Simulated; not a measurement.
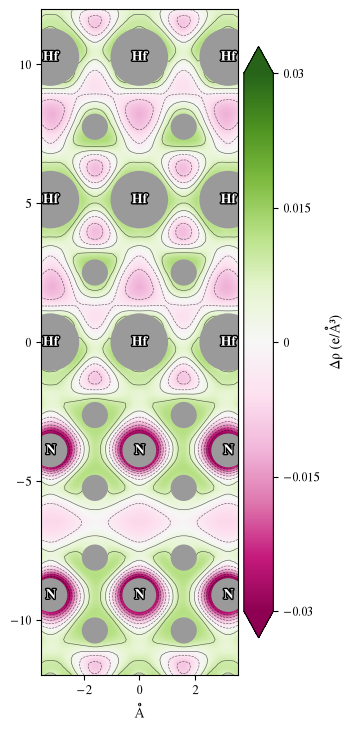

Hf$_{3}$N$_{2}$: difference of two self-consistent densities at the same geometry, ρ(PBEsol) − ρ(r2SCAN), on the (010) plane of the conventional cell. Grey discs cover the cores, where the PAW densities can't be compared. Cores are masked to 1.0 Å (Hf) and 0.6 Å (N).

Space group R-3m. The cell comes from a database of computed structures, not from a measurement.

Both runs: unnamed code, scalar-relativistic, plane waves and PAW, cutoffs of 420 and 500 eV, same k-points and PAW files (made with PBE).

Q: What differs between the two levels of theory?

A: Against r2SCAN, and outside the masked cores, the largest gain lies at the edge of the masked core of Hf, and the largest loss lies at the edge of the masked core of N. At this volume the pressure is 2 GPa with r2SCAN and −2 GPa with PBEsol.

Run times: 28 s (PBEsol) and 48 s (base cell), on 2 threads of Intel(R) Xeon(R) 6975P-C (Granite Rapids), with other jobs on the host.
